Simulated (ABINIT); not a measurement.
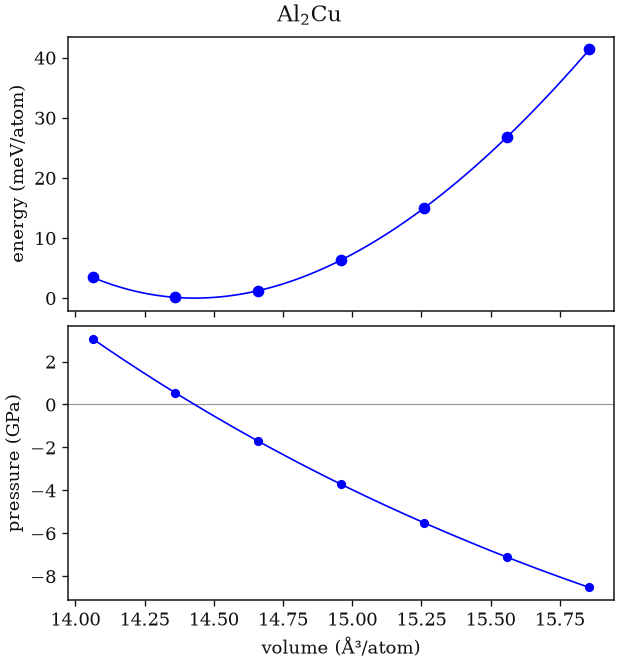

Energy and pressure against volume for Al₂Cu, space group I4/mcm (No. 140).

A third-order Birch–Murnaghan fit gives V0 = 14.43 Å³/atom, B0 = 112 GPa and B′ = 4.5. The energy is 3.46 meV/atom at volume 14.06 Å³/atom and 41.35 meV/atom at 15.86 Å³/atom; the lowest computed point is at volume 14.36 Å³/atom (0.12 meV/atom), in a single well. The pressure falls from 3.06 GPa at volume 14.06 Å³/atom to −8.53 GPa at 15.86 Å³/atom, and changes sign near 14.43 Å³/atom.

Method: plane-wave DFT, no spin polarisation; energies at scaled volumes of the given cell, shape and fractions fixed, counted from the fit's minimum, third-order Birch-Murnaghan fit (ABINIT 10.8.3). Level: PBEsol.

```
       setting                                    value
        k mesh                                    7×7×7
   occupations                              Fermi–Dirac
smearing width                                  0.05 eV
    potentials  PseudoDojo NC SR PBEsol v0.4.1 standard
   wave cutoff                                  1252 eV
```

Cell as given: a = 4.935 Å, b = 4.935 Å, c = 4.935 Å, α = 104.13°, β = 104.13°, γ = 120.77°; 6 atoms.

Keep in mind: pressures at fixed basis lie under the slope of the energies; the atomic fractions, and in a volume scan the shape, are frozen while scaling, which makes layered, chain and framework solids too stiff.

Run time: the PBEsol equation of state behind this (6 atoms in its input) needed 27 min on 4 MPI ranks of Arm Neoverse V2. Launch command: `mpirun --bind-to none -np 4 abinit run.abi > log 2>&1`. The host was shared with other jobs, which can slow a run.
